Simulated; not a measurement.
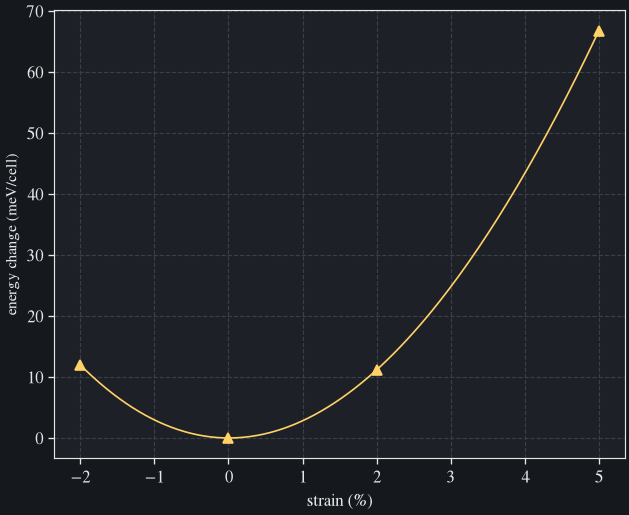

The plot gives the computed energy change against strain for Bi₂Te₃ (a slab or sheet, periodic in two directions).

The given structure:
```yaml
crystal:
  lattice:
    - [4.34970, 0.00000, 0.00000]
    - [-2.17490, 3.76700, 0.00000]
    - [0.00000, 0.00000, 41.03020]
  atoms:
    - { symbol: Te, position: [0.00000, 0.00000, 0.40770] }
    - { symbol: Bi, position: [0.33333, 0.66667, 0.45019] }
    - { symbol: Te, position: [0.66667, 0.33333, 0.50000] }
    - { symbol: Bi, position: [0.00000, 0.00000, 0.54981] }
    - { symbol: Te, position: [0.33333, 0.66667, 0.59230] }
```

Calculation: a free-standing sheet under strain in its plane, atoms relaxed at each strain, energy counts from the given unstrained cell, the sheet is isolated along c, plane waves with PAW datasets, Γ-centred k mesh. Level: PBE with D3(BJ), no spin polarisation.

wave cutoff 420 eV; k mesh 6×6×1; occupations Gaussian; smearing width 0.02 eV; boundary isolated; strain kind along x.

**Is the given structure stable along this path?**

Yes: the energy rises on both sides of the starting structure, which is therefore a minimum along this path.

The computed values:

```
strain (%)  energy change (meV/cell)
        -2                     11.98
         0                      0.00
         2                     11.16
         5                     66.76
```

Wall times with 5 atoms in the input: PBE+D3(BJ) relaxation (3 runs), 33 to 44 s each on 4 threads of Arm Neoverse V1; PBE+D3(BJ) cell relaxation, 46 s on 4 threads of Intel Xeon Platinum 8259CL (Skylake/Cascade Lake). Each time covers all that its run computed. The hosts were shared with other jobs. The program was a development build.
